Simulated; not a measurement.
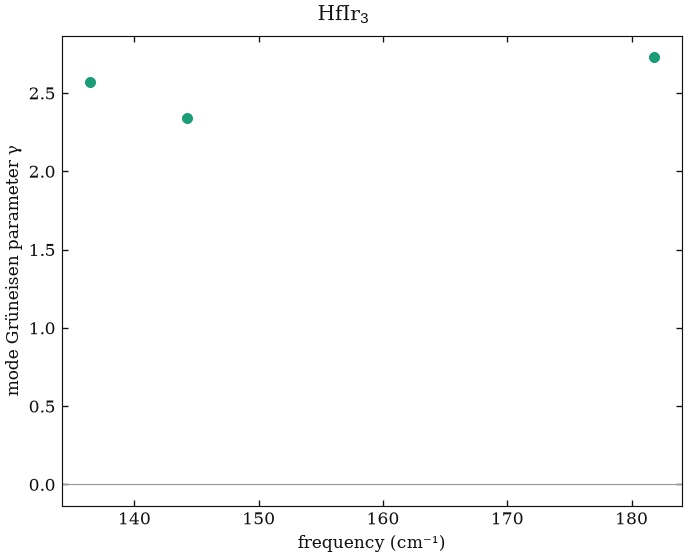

The figure shows the mode Grüneisen parameters against frequency for HfIr₃, space group Pm-3m (No. 221).

The given structure:
```yaml
crystal:
  lattice:
    - [3.90087, 0.00000, 0.00000]
    - [0.00000, 3.90087, 0.00000]
    - [0.00000, 0.00000, 3.90087]
  atoms:
    - { symbol: Hf, position: [0.00000, 0.00000, 0.00000] }
    - { symbol: Ir, position: [0.00000, 0.50000, 0.50000] }
    - { symbol: Ir, position: [0.50000, 0.00000, 0.50000] }
    - { symbol: Ir, position: [0.50000, 0.50000, 0.00000] }
```

Computed with an electronic-structure code: mode Grüneisen parameters, minus d ln(frequency) over d ln(volume), from cells at 0.98 and 1.02 times the rest volume with shape and atoms relaxed, modes matched by rank; plane waves with PAW datasets, Γ-centred k mesh. Level: LDA, no spin polarisation.

- wave cutoff: 420 eV
- k mesh: 12×12×12
- occupations: Fermi–Dirac
- smearing width: 0.15 eV
- phonon method: linear response
- q mesh: 1×1×1

What range do the mode Grüneisen parameters cover, and does any mode soften under pressure?

They run from 2.34 to 2.73; none is negative, so every mode shown stiffens under compression.

Note: metal sensitive to the k mesh.

Wall time of the runs: LDA single point (2 runs, 4 atoms), 13 to 15 s each; LDA cell relaxation (4 atoms), 44 s; LDA phonon run (3 runs), 10 to 16 min each. They ran on one thread of Arm Neoverse V1 or Arm Neoverse V2. This isn't a like-for-like benchmark. The hosts were shared with other jobs. The program was a development build.
